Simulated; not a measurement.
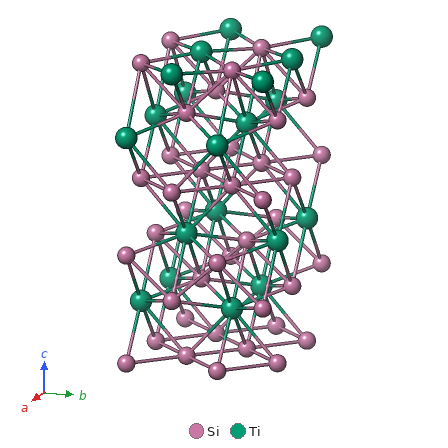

System: Si on a slab of content TiSi₂. The picture shows the clean slab (repeated in the plane, vacuum cut away).

Starting cell:
```
CELL_PARAMETERS angstrom
3.51700 0.00000 0.00000
0.00000 3.55560 0.00000
0.00000 0.00000 28.38290
ATOMIC_POSITIONS crystal
Si 0.00000 0.25000 0.29948
Si 0.50000 0.75000 0.29974
Ti 0.50000 0.25000 0.36898
Si 0.00000 0.75000 0.38897
Si 0.00000 0.25000 0.44539
Ti 0.50000 0.75000 0.46538
Si 0.50000 0.25000 0.53509
Si 0.00000 0.75000 0.53560
Ti 0.00000 0.25000 0.60438
Si 0.50000 0.75000 0.62815
Si 0.50000 0.25000 0.69037
Ti 0.00000 0.75000 0.69557
```

How it was computed, with an electronic-structure code: adsorption at several starting sites on a slab cut from the named crystal, one adsorbate a surface cell, the lower planes held, the adsorption energy counts from the clean slab and the free, spin-polarised adsorbate, negative where bound, plane waves with PAW datasets, Γ-centred k mesh. Level: PBEsol, no spin polarisation.

crystal formula TiSi2; crystal space group number 63; Miller index h 0; Miller index k 1; Miller index l 0; top plane Ti; bottom plane Si; planes 10; surface cell (1, 1); slab thickness as cut 11.38 Å; vacuum 17 Å; surface area 12.51 Å²; wave cutoff 420 eV; k mesh 8×8×1; occupations Gaussian; smearing width 0.1 eV; boundary dipole corrected; adsorbate Si.

Sites are named by a rule of distances and placed in fractions of the cell vectors a and b; the slab's top layers relax too; key: 1 = top site at (0.00, 0.75); 2 = hollow site at (0.00, 0.25); 3 = bridge site at (0.25, 0.00).

Predict the adsorption energy of each starting site.

The adsorbate slid sideways from no. 3 (by 1.3 Å). Among these starts the lowest is no. 3, at −4.977 eV; the next, no. 2, is 0.384 eV higher.

```tsv
starting site	adsorption energy (eV)	height over highest slab atom (Å)	lateral move (Å)	dipole change (e Å)
no. 1	-3.433	2.442	0.00	-0.108
no. 2	-4.593	1.735	0.00	-0.069
no. 3	-4.977	1.499	1.26	-0.066
```

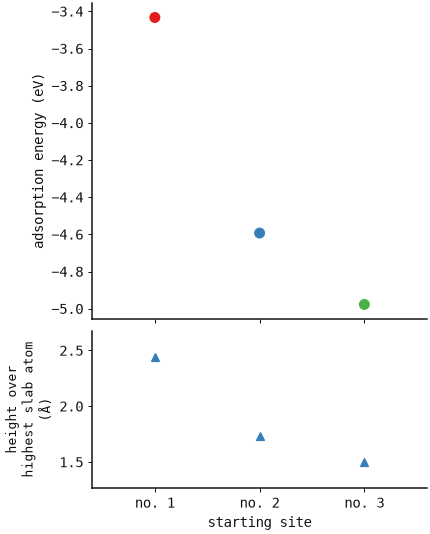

Caveats: xc potential rough in thin density.

Timing: 4 timed runs behind this (PBEsol relaxation; inputs of 12 to 13 atoms) took 4.1 to 11 min of wall time each, on one thread of Intel Xeon Platinum 8375C (Ice Lake). Launch command: `dft run input.yaml --threads 1 --pin off --max-ram 2560MiB --backend cpu --events-out ev --progress --plain --runs-dir out`. The hosts were shared with other jobs. The program was a development build.
